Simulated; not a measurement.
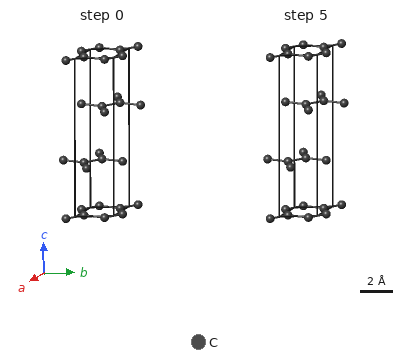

The structure of crystalline C (set up in C2/m) before (left) and after (right) a relaxation, at one scale.

Style: ball-and-stick. Shown: the conventional cell (3 times the calculation's cell), slightly off an axis. Lengths and directions refer to the drawn axes.

Case: volume × 1.06, shape and atoms relaxed.

Computed with DFT PBE+D3(BJ), scalar-relativistic, plane waves, PAW. Set-up: plane-wave cutoff 420 eV; k-point mesh 14 × 14 × 8; occupations gaussian; smearing width 0.02 eV; no spin polarisation; cell relaxed at fixed volume; force threshold 0.01 eV/Å; at most 30 steps.

Question: Summarise the run.

Answer: The energy falls by 6.0 meV per atom in 3 accepted moves (5 points after the start). Largest force component: 0.00037 eV/Å at the start, 0.00047 eV/Å at the end. Pressure: −8.39 GPa at the start and −1.28 GPa at the end. The SCF was repeated twice at an unchanged geometry on a basis and grid sized afresh for the cell, which shifted the energy by 0.2 meV per atom at most. The atoms keep their places relative to the cell (all moves are under 0.005 Å). The drawn cell changes at constant volume: a = b 2.490 → 2.468 Å (−0.9 %), c 10.511 → 10.704 Å (+1.8 %). Some distances before and after: C–C 1.438 → 1.425 Å. The space group, which depends on the tolerance, stays R-3m (No. 166).

Timing: the PBE+D3(BJ) fixed-volume relaxation behind this (2 atoms in its input) took 22 s on one thread of Arm Neoverse V2. Launch command: `dft run input.yaml --threads 1 --pin off --max-ram 2560MiB --backend cpu --events-out ev --progress --plain --runs-dir out`. The host was shared with other jobs. The program was a development build.
